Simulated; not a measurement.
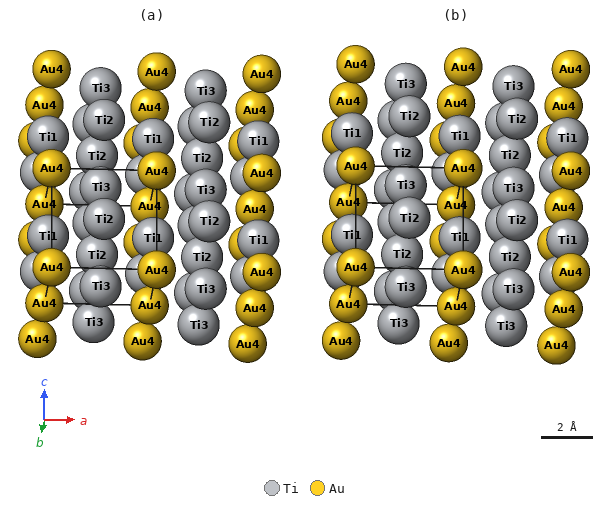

Left: a symmetric starting cell of Ti3Au. Right: the same structure after one change, at the same scale. A spheres-only model of the cell of the calculation, repeated 2 × 2 × 2 with one cell outlined, seen from a free direction.

Theory: DFT r2SCAN, scalar-relativistic, plane waves, PAW. Settings: plane-wave cutoff 500 eV; k-point mesh 10 × 10 × 10; occupations gaussian; smearing width 0.1 eV; no spin polarisation.

Question: What distinguishes the right structure from the left one?

Answer: All lengths are scaled by +2.4 % (volume +7.5 %), the atoms keeping their fractional coordinates. No relaxation follows. The starting cell wasn't computed here and needn't be at equilibrium, so pressure and forces aren't due to the change alone.

Question: What does the change do?

Answer: The pressure is −14.9 GPa (not all of it need come from the change, since the unchanged cell can be under pressure at this level too). All forces vanish by symmetry. Near-neighbour distances before and after: Au–Ti 2.932 → 3.004 Å, Ti–Ti 2.932 → 3.004 Å. The space group stays Pm-3m (No. 221).

Time and hardware: the r2SCAN single point behind this (4 atoms in its input) needed 10 s (wall time) on one thread (processor not recorded). The command was `dft run input.yaml --threads 1 --pin off --max-ram 1331MiB --backend cpu --events-out ev --progress --plain --runs-dir out`. The program was a development build.
